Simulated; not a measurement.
**WO$_{3}$: density, localisation and related maps**

Input file:

```
crystal:
  lattice:
    - [7.298, 0.0, 0.0]
    - [-3.649, 6.3202533968, 0.0]
    - [0.0, 0.0, 3.899]
  atoms:
    - { symbol: W, position: [0.0, 0.5, 0.0] }
    - { symbol: W, position: [0.5, 0.5, 0.0] }
    - { symbol: W, position: [0.5, 0.0, 0.0] }
    - { symbol: O, position: [0.424, 0.212, 0.0] }
    - { symbol: O, position: [0.212, 0.788, 0.0] }
    - { symbol: O, position: [0.788, 0.576, 0.0] }
    - { symbol: O, position: [0.576, 0.788, 0.0] }
    - { symbol: O, position: [0.788, 0.212, 0.0] }
    - { symbol: O, position: [0.212, 0.424, 0.0] }
    - { symbol: O, position: [0.0, 0.5, 0.5] }
    - { symbol: O, position: [0.5, 0.5, 0.5] }
    - { symbol: O, position: [0.5, 0.0, 0.5] }
hamiltonian:
  xc: pbe
  pseudopotentials: { kind: paw }
kpoints:
  mp_grid: { grid: [3, 3, 5] }
scf:
  occupations: { method: fermi_dirac, width: 0.05 }
output:
  forces: true
  stress: true
  eigenvalues: true
  write_density: true
  write_potential: true
  elf: true
  volumetric_format: npy
```

Command:

```sh
dft run input.yaml --threads 4 --pin off --max-ram 11264MiB --backend cpu --events-out ev --progress --plain --runs-dir out
```

Below, planes, directions and counts refer to the conventional cell (a = 7.30 Å, b = 7.30 Å, c = 3.90 Å, α = 90.00°, β = 90.00°, γ = 120.00°).

Space group P6/mmm; computed pressure about 3 GPa in this cell.

All numbers below come from an electronic-structure code, Kohn-Sham DFT of a periodic cell, PBE, built-in PAW.

Core electrons are frozen (PAW), and the valence fields are smoothed inside the atomic spheres.

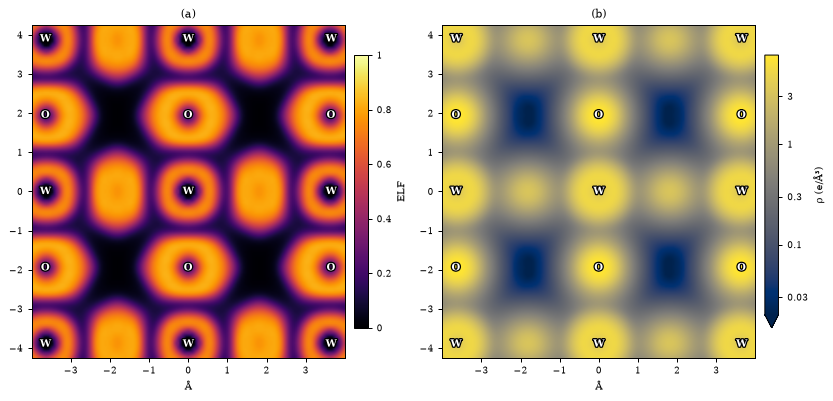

Figure 1. (a) electron localisation function; (b) valence electron density on the (010) plane of the conventional cell.

> Describe what can be read from this map.

The plane passes through W and O nuclei. Atoms just off the plane (O, 0.5 Å away) can leave unmarked features too. W–O (1.95 Å): the density is about 0.99 e/Å³ at the midpoint; the ELF peaks at about 0.80 in the valence shell of O, 0.6 Å from its nucleus, and drops to about 0.20 between the two atoms. Between the atoms the lowest density in this plane is 0.02 e/Å³. The features right at W lie inside the PAW spheres, where the map follows smoothed inner orbitals and isn't to be read closely.

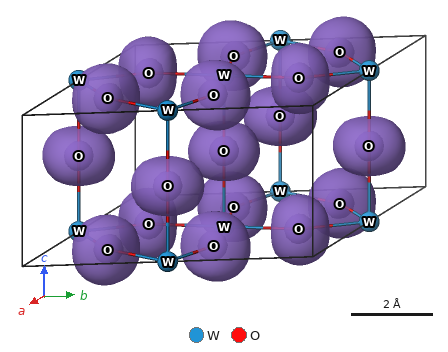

Figure 2. Isosurface of the ELF at 0.7 (purple), seen slightly off an axis. Core shells and regions of very low density are left out. Sticks mark near contacts.

> Identify the bonds, lone pairs and shells in this picture.

The ELF exceeds this value in nine regions wrapped around O (the valence shell of each), counted in one cell of 12 atoms. Any copies at cell faces, edges or corners count once. Along the contacts the grid gives the following. W–O (1.89 Å): the ELF peaks at about 0.80 in the valence shell of O, 0.5 Å from its nucleus, and drops to about 0.25 between the two atoms.

> Metal or insulator at this level of theory?

It is gapped, with a Kohn–Sham gap of 0.71 eV on the k-point mesh (the band edges may lie off the mesh, which would make the gap smaller).

Time and hardware: a run of the PBE single point behind this (12 atoms in its input) took 2.5 s on 4 threads of Arm Neoverse V2, with a peak memory of 0.56 GiB. The host was shared, and the program was a development build.
